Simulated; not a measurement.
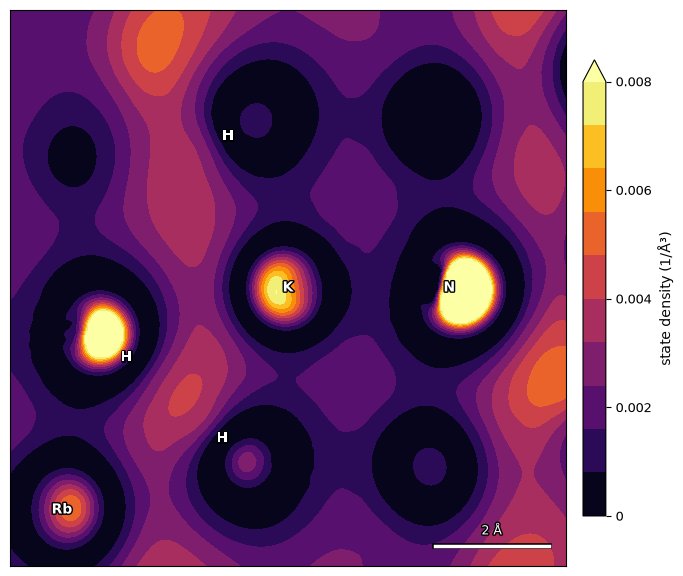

*K on a rubidium site in RbH2N (32-site supercell, relaxed). Density of the Kohn–Sham states between +1.02 and +1.63 eV from the Fermi level (set midway between the highest filled and lowest empty level), scaled to one electron: a map on a plane through the defect site (centre) and two of its neighbours; periodic copies of the defect may show near the edges.*

Host space group P2_1/m; k mesh 2×2×2, Gaussian smearing of 0.05 eV; spin-polarised. The host cell comes from a database of computed structures, not from a measurement. Periodic copies of the defect are only 7.9 Å apart, so its states may overlap. The defect started at one place with small seeded moments; other sites and spin states weren't tried.

Theory: DFT PBE, scalar-relativistic, plane waves, PAW.

In a PAW calculation such maps are meaningful between the atoms, not at the nuclei.

Describe this state.

Answer. The state is spread over much of the cell: about 35 % lies on the twelve atoms within 3.3 Å of the site, out of 32.
- Shares are sums over atomic cells sized by the Bader volumes.
- Projected on a minimal set of atomic orbitals, a measure other than the cells, its character is Rb 5s (60 %) and N 2s (20 %).
- The window holds 0.2 one-electron states a cell.
- The perfect supercell's gap on this k mesh is 2.1 eV (semilocal functionals narrow gaps, and a coarse mesh can miss the band edges).

Time and hardware: 4 timed runs behind this (inputs of 32 atoms) took 2.9 to 94 s of wall time each, on 4 threads of Arm Neoverse V2. Launch command: `dft run input.yaml --threads 4 --pin off --max-ram 10240MiB --backend cpu --events-out ev --progress --plain --runs-dir out`. The machines were shared, so the times are rough. The program was a development build.
